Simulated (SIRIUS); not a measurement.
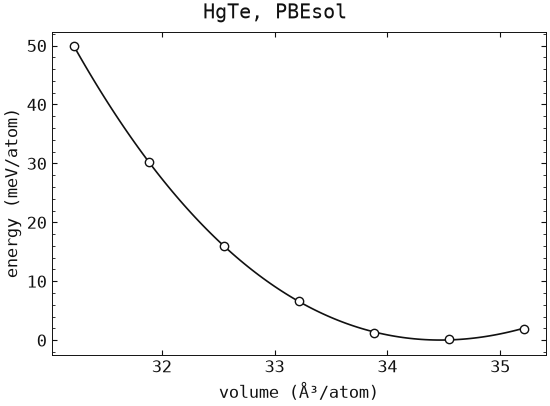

The figure shows the energy against volume for HgTe, space group F-43m (No. 216).

The given structure:
```yaml
crystal:
  lattice:
    - [0.00000, 3.21450, 3.21450]
    - [3.21450, 0.00000, 3.21450]
    - [3.21450, 3.21450, 0.00000]
  atoms:
    - { symbol: Hg, position: [0.00000, 0.00000, 0.00000] }
    - { symbol: Te, position: [0.75000, 0.75000, 0.75000] }
```

Method: all-electron LAPW DFT, no spin polarisation; energies at scaled volumes of the given cell, shape and fractions fixed, counted from the fit's minimum, third-order Birch-Murnaghan fit (SIRIUS 7.12.0). Level: PBEsol.

| setting | value |
| --- | --- |
| k mesh | 7×7×7 |
| occupations | Fermi–Dirac |
| smearing width | 0.05 eV |
| potentials | all electron FP LAPW |
| program settings | basis apw+lo standard, gk cutoff 3.49 1/bohr, pw cutoff 20 1/bohr |

This calculation gives: equilibrium volume 34.47 Å³/atom and bulk modulus 42.5 GPa.

Now Te is replaced by Se on all its sites, which gives HgSe in the same structure. The second calculation uses k mesh 8×8×8. Predict the effect.

The equilibrium volume falls from 34.47 to 28.84 Å³/atom (−16 %) and the bulk modulus rises from 42.5 to 53.0 GPa (+25 %).

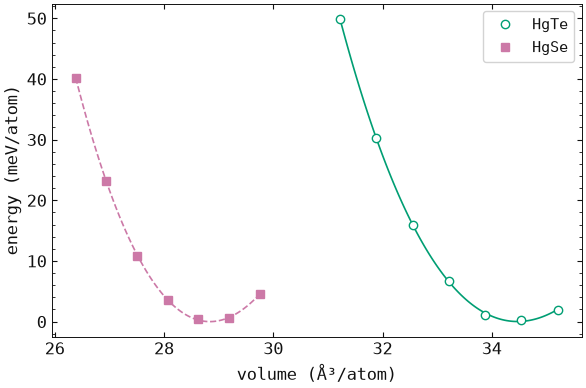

The two results together.

For both, limits of the calculation: spin-orbit coupling left out, heavy elements.

V0 and the bulk modulus come from third-order Birch–Murnaghan fits.

Run times: of two timed runs behind this (PBEsol equation of state; inputs of 2 atoms), the shorter needed 9.9 min of wall time and the longer 11 min, on one thread of Intel Xeon Platinum 8488C (Sapphire Rapids). The hosts were shared with other jobs, which can slow a run.
